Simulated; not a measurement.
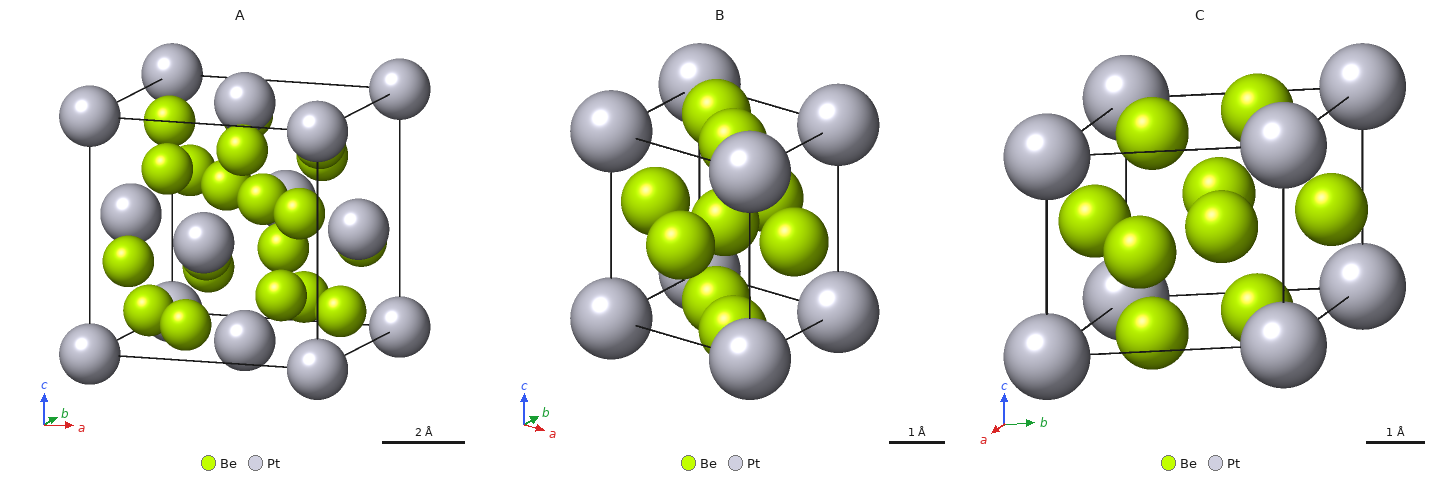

Three structures of Be5Pt, each relaxed to rest (conventional cells in solid outline, small ones repeated, each panel with its own scale). Method: DFT PBE, scalar-relativistic, plane waves, PAW, without spin polarisation.

> What are the structures shown?

A: 24 atoms a cell on a face-centred cubic lattice, F-43m; B: CaCu₅ type, P6/mmm; C: 6 atoms a cell on a primitive hexagonal lattice, P-62m.

> Which of these is lowest in energy, and how far above it do the others lie?

A, then C (+129 meV/atom) and B (+161 meV/atom), energies at zero smearing.

> Collect the results in a table.

| panel | structure | E − E(lowest) (meV/atom) | volume (Å³/atom) | gap (eV) |
| --- | --- | --- | --- | --- |
| A | F-43m | 0 | 8.9 | 0.19 |
| C | P-62m | 129 | 9.2 | metal |
| B | P6/mmm | 161 | 9.1 | metal |

Some of these may be structure types tried for this composition rather than known phases, and the most stable form need not be among them. Gaps are taken on the k-mesh or band path of each run.

Time and hardware: 3 timed runs behind this (PBE cell relaxation; inputs of 6 atoms) took 24 to 98 s of wall time each, on one thread of Arm Neoverse V1. The hosts were shared with other jobs. The program was a development build.
